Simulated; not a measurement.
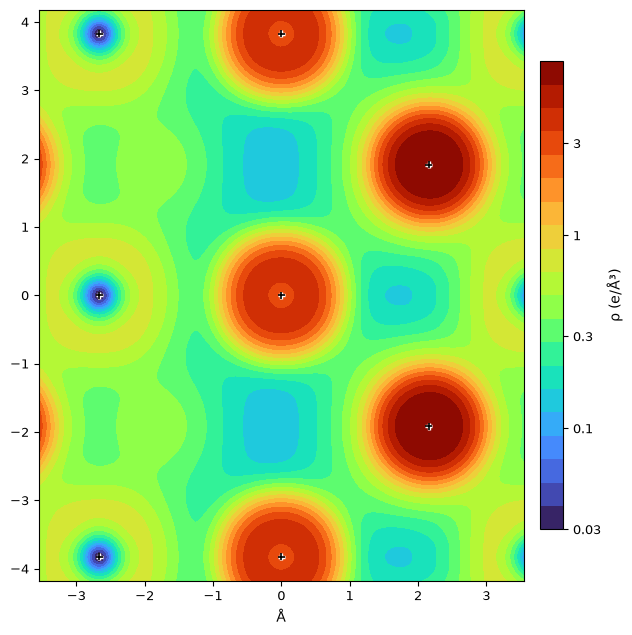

The valence pseudo-density on a plane through atoms (crosses mark nuclei in the plane).

All numbers below come from DFT PBEsol, scalar-relativistic, plane waves, PAW.

Candidates:
A. TiB, a = 5.93 Å, b = 2.98 Å, c = 4.43 Å, α = 90.00°, β = 90.00°, γ = 90.00°. Space group Pnma; changed on purpose from its base cell (volume × 0.94, shape and atoms relaxed); computed pressure about 15 GPa in this cell; computed without spin polarisation.
B. ZrPOs, a = 6.40 Å, b = 6.40 Å, c = 3.83 Å, α = 90.00°, β = 90.00°, γ = 120.00°. Space group P-62m; a structure from a database of computed crystals, not necessarily the ambient phase; started from the database_189 prototype, which need not be the ambient phase; computed without spin polarisation.

### Which system is this?

Candidate B: ZrPOs on the (100) plane of the conventional cell, which holds Zr, P and Os. Zr–P (2.66 Å): the density is about 0.31 e/Å³ at the midpoint. Zr–Os (2.89 Å): ρ is about 0.34 e/Å³ halfway.

Wall-clock times: PBEsol fixed-volume relaxation (8 atoms), 62 s on 2 threads; PBEsol cell relaxation (9 atoms), 4 min on one thread. They ran on Arm Neoverse V1. The times give a sense of scale, and aren't a controlled comparison. The hosts were shared, and the program was a development build.
